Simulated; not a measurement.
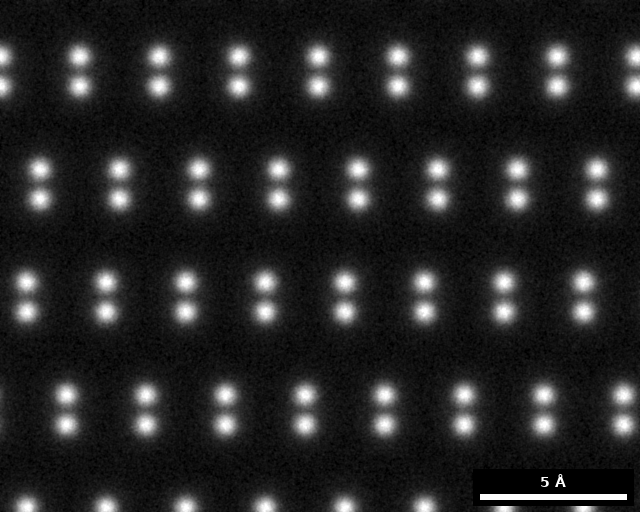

Z-contrast image of Se (Cmcm, No. 63) along [001]. The image is simulated as a sum over atoms of Z^1.7, blurred by a 0.50 Å probe (no channelling). The probe carries 25 % of its weight in a tail 2.5 times as wide. The display is stretched by a gamma of 0.65; percentages refer to the linear signal. Shot noise was added.

One planar defect was built into the perfect crystal by geometry alone, without relaxation. Host structure: the end point of a relaxation with DFT PBEsol, scalar-relativistic, plane waves, PAW.

### Find the planar defect and say what kind it is.

A planar fault (a stacking fault) runs horizontally about 8 Å below the top edge. The part above it is shifted along the boundary by 2/3 of the 2.74 Å repeat of the rows (1.8 Å to the right, the same as 0.9 Å to the left); both parts keep the same orientation.

The PBEsol cell relaxation behind this (2 atoms in its input) took 59 s of wall time on one thread (processor not recorded). The program was a development build.
